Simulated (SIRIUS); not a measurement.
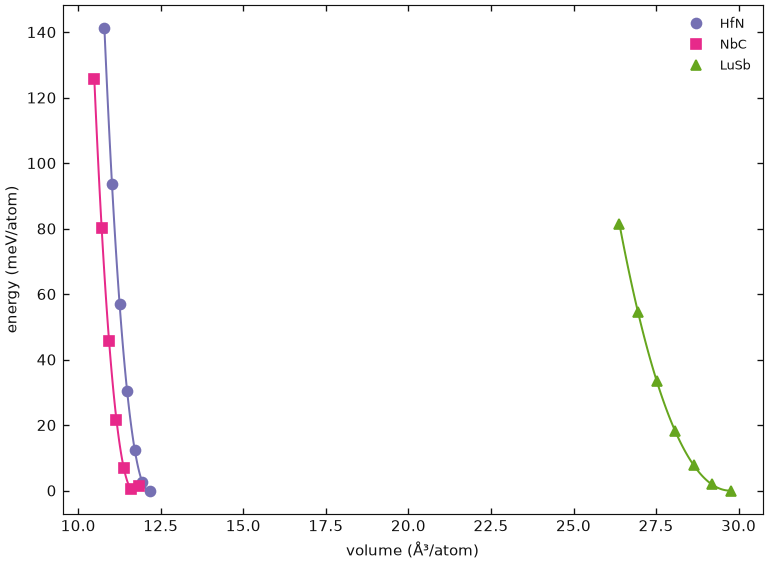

The picture above shows the energy against volume, with one curve for each compound, for HfN, LuSb and NbC (all in space group Fm-3m (No. 225)).

Method: all-electron LAPW DFT, no spin polarisation; energies at scaled volumes of the given cell, shape and fractions fixed, counted from the fit's minimum, third-order Birch-Murnaghan fit (SIRIUS 7.12.0). Level: BLYP.

| setting | value |
| --- | --- |
| occupations | Fermi–Dirac |
| smearing width | 0.05 eV |
| potentials | all electron FP LAPW |

Settings that differ: HfN: k mesh 10×10×10; NbC: k mesh 10×10×10; LuSb: k mesh 8×8×8.

### Order the curves by fitted equilibrium volume, smallest first.

NbC 11.680, HfN 12.145, LuSb 29.749 Å³/atom.

### Order the curves by fitted bulk modulus, smallest first.

LuSb 56.5, HfN 243.3, NbC 274.7 GPa.

Caveats: the fit and the printed pressures may not fully agree, or the minimum may lie near the end of the range (HfN, LuSb).

Timing: 3 timed runs behind this (BLYP equation of state; inputs of 2 atoms) took 6.4 to 16 min of wall time each, on one thread of Arm Neoverse N1 or Arm Neoverse V2. The hosts were shared, so the times are rough.
